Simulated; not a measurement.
Given this structure:

```
CELL_PARAMETERS angstrom
6.26800 0.00000 0.00000
0.00000 6.26800 0.00000
0.00000 0.00000 6.26800
ATOMIC_POSITIONS crystal
Sm 0.00000 0.00000 0.50000
Sb 0.00000 0.00000 0.00000
Sm 0.00000 0.50000 0.00000
Sb 0.00000 0.50000 0.50000
Sm 0.50000 0.00000 0.00000
Sb 0.50000 0.00000 0.50000
Sm 0.50000 0.50000 0.50000
Sb 0.50000 0.50000 0.00000
```

Give a crystallographic description of this input.

Answer. The solid is SmSb. Space group Fm-3m (No. 225), lattice face-centred cubic. Type of structure: rock salt (NaCl type). Counting shared atoms by their share gives 4 Sm, 4 Sb, or 8 atoms. The coordination shell of Sm holds six Sb in an octahedral arrangement at 3.13 Å. The Sb atoms are each bonded to six Sm in an octahedral arrangement at 3.13 Å. The bonds build a three-dimensional framework.

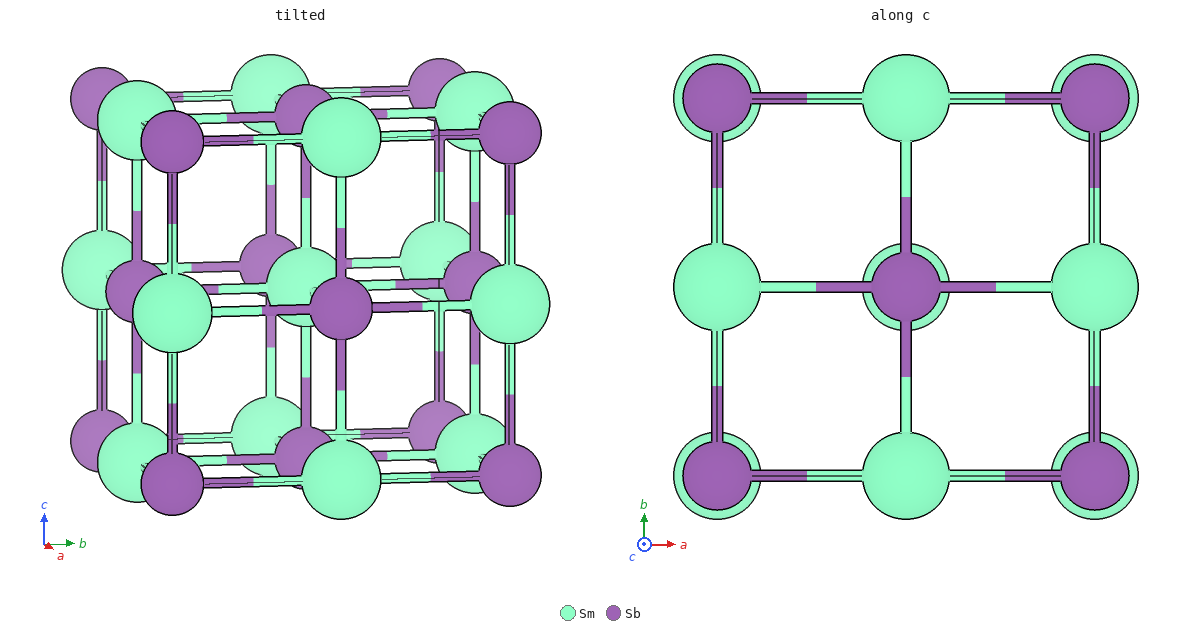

Shown here is a ball-and-stick view of the crystal, taken slightly off an axis and along the c axis. The frame is the conventional unit cell; atoms at its boundary are shown with their periodic copies. Colours: samarium green, antimony purple.

It goes back to a structure as deposited in the Crystallography Open Database. Earlier steps of the study may have refined or changed the cell and positions. It was run through an electronic-structure code as a DFT input.

Timing: the run behind this (4 atoms in its input) took 4.9 min of wall time on 2 threads of Intel Xeon 6975P-C (Granite Rapids), with a peak memory of 3 GiB. Command: `dft run input.yaml --threads 2 --pin off --max-ram 6144MiB --backend cpu --events-out ev --progress --plain --runs-dir out`. The host was shared, and the program was a development build.
